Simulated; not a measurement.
Input file:

```
crystal:
  lattice:
    - [4.0288515454, 0.0, 0.0]
    - [0.0, 4.0288515454, 0.0]
    - [0.0, 0.0, 4.0288515454]
  atoms:
    - { symbol: Ba, position: [0.5003431908, 0.5003431908, 0.5] }
    - { symbol: Ti, position: [0.0127016912, 0.0127016912, 0.0] }
    - { symbol: O, position: [0.4793489537, -0.0101482944, 0.0] }
    - { symbol: O, position: [-0.0101482944, 0.4793489537, 0.0] }
    - { symbol: O, position: [-0.0101482944, -0.0101482944, 0.5] }
basis:
  ecutwfc: 520.0
kpoints:
  mp_grid: { grid: [8, 8, 8] }
hamiltonian:
  xc: pbe
  pseudopotentials: { kind: paw, paw: { folder: soft_1 } }
  hubbard: { sites: [{ species: Ti, l: d, u_eff: 4.0 }] }
scf:
  occupations: { method: gaussian, width: 0.05 }
output:
  forces: true
  stress: true
  eigenvalues: true
  write_density: true
  write_potential: true
  elf: true
  volumetric_format: npy
```

Launched as:

```sh
dft run input.yaml --threads 2 --pin off --max-ram 4096MiB --backend cpu --events-out ev --progress --plain --runs-dir out
```

Below, planes, directions and counts refer to the conventional cell (a = 4.03 Å, b = 5.70 Å, c = 5.70 Å, α = 90.00°, β = 90.00°, γ = 90.00°).

Space group Amm2; a point of a scan over the structure, not its minimum; computed pressure about 2 GPa in this cell; computed without spin polarisation; Hubbard U of 4 eV on Ti d only; PAW files of the earlier set (soft_1).

All numbers below come from an electronic-structure code, DFT PBE+U, scalar-relativistic, plane waves, PAW.

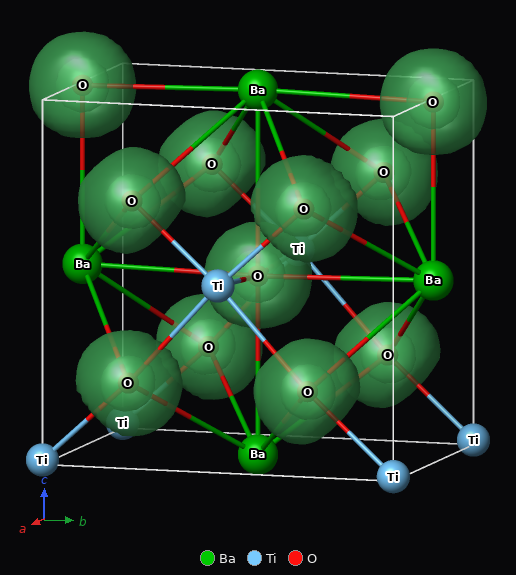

BaTiO3. Isosurface of the electron localisation function at 0.75 (green), seen slightly off an axis. Core shells and regions of very low density are left out. Sticks mark near contacts.

In a PAW calculation such maps are meaningful between the atoms, not at the nuclei.

Question: Identify the bonds, lone pairs and shells in this picture.

Answer: At this value the surface marks out six regions wrapped around O (the valence shell of each), counted in one cell of 10 atoms. Regions shared between cells count once.

Values along some short contacts:
Ti–O (1.88 Å): the ELF peaks at about 0.80 in the valence shell of O, 0.6 Å from its nucleus, and is about 0.25 at the midpoint; no localised pair shows between them. Ba–O (2.79 Å): the ELF is about 0.15 at the midpoint; a closed-shell, largely ionic contact.

Question: Does the calculation give a band gap?

Answer: It is gapped, with a Kohn–Sham gap of 2.5 eV at the computed k-points (the band edges may lie off the mesh, which would make the gap smaller).

Cost: the PBE+U single point behind this (5 atoms in its input) took 35 s of wall time on 2 threads of Arm Neoverse N1, with a peak memory of 0.56 GiB. The host was shared, so the time is rough. The program was a development build.
